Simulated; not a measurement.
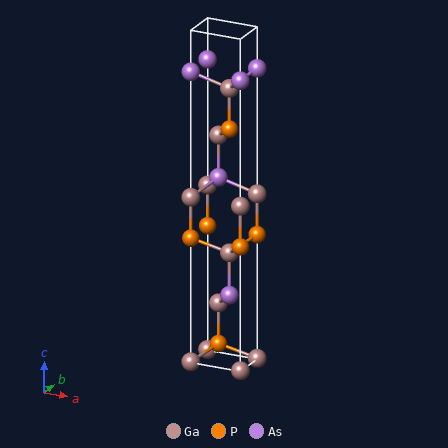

System: Ga₂AsP, space group R3m (No. 160). The picture shows the conventional cell.

Starting cell:
```xyz
4
Lattice="1.9612 1.1323 6.4078 -1.9612 1.1323 6.4078 0.0000 -2.2646 6.4078" Properties=species:S:1:pos:R:3 pbc="T T T"
Ga    0.0000    0.0000   19.1753
Ga    0.0000    0.0000    9.6609
P     0.0000    0.0000   12.0168
As    0.0000    0.0000    2.3994
```

Method: perturbation theory at the zone centre of a relaxed insulator, optical modes (intensities summed over a level), dielectric tensors and Born charges, a negative frequency is imaginary, spin-unpolarised plane waves. Level: PBEsol.

| setting | value |
| --- | --- |
| periodic directions | 3 |
| potentials | PAW |
| wave cutoff | 420 eV |
| k mesh | 6×6×6 |

Predict the infrared spectrum of the zone-centre phonons.

The strongest infrared line is at 339.5 cm⁻¹, followed by 350.9 (53 % of it), 270.8 (40 % of it) and 250.0 (17 % of it).

```tsv
frequency (cm⁻¹)	degeneracy	infrared ((debye/Å)²/amu)
66.6	2	0.001
219.8	1	0.003
250.0	1	1.97
270.8	2	4.54
339.5	2	11.3
350.9	1	5.97
```

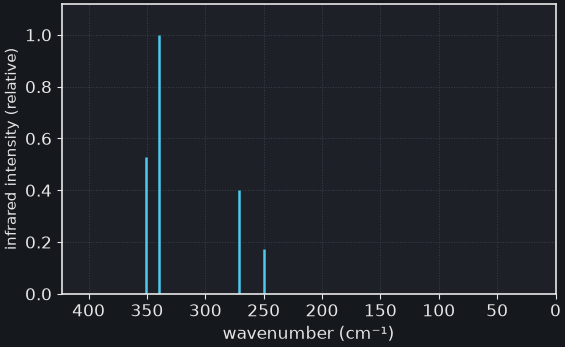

The spectrum is scaled to its strongest line. These are zero-field (TO) frequencies; inactive modes don't show.

Limits of the calculation: response not fully shown to be converged on the k mesh.

Cost: the PBEsol phonon run behind this needed 3.2 min of wall time on 2 threads of Arm Neoverse V2, with a peak memory of 1.2 GiB. The command was `dft run input.yaml --threads 2 --pin off --max-ram 2211MiB --backend cpu --events-out ev --progress --plain --runs-dir out`. The host was shared with other jobs. The program was a development build.
